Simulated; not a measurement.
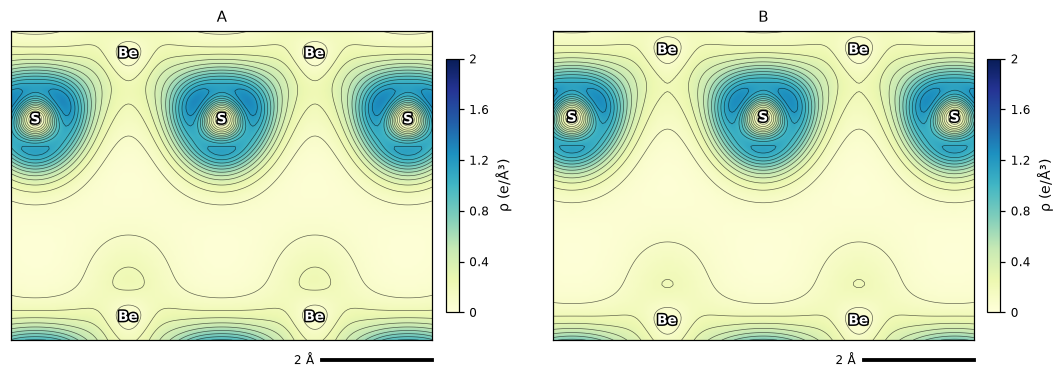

BeS. The valence electron density of two cells that differ in size, on the (101̄) plane of each (indices in the axes of the calculation cell), at one length scale and on one colour scale: B has 14.8 Å³ an atom and A 13.7.

Level of theory: DFT, PBE, PAW with the program's default frozen-core files, scalar-relativistic.

In a PAW calculation such maps are meaningful between the atoms, not at the nuclei.

> What does the compression do to the bonding and the properties?

From the larger cell to the smaller, the shortest Be–S contact goes from 2.13 to 2.07 Å, and the density at its midpoint from 0.64 to 0.7 e/Å³; the pressure goes from −2.1 to 6 GPa; the Kohn–Sham gap goes from 3.3 eV to 3.1 eV.

Time and hardware: two timed runs behind this (inputs of 2 atoms) needed 1.4 s of wall time each, on one thread of Intel Xeon 6975P-C (Granite Rapids). The hosts were shared, and the program was a development build.
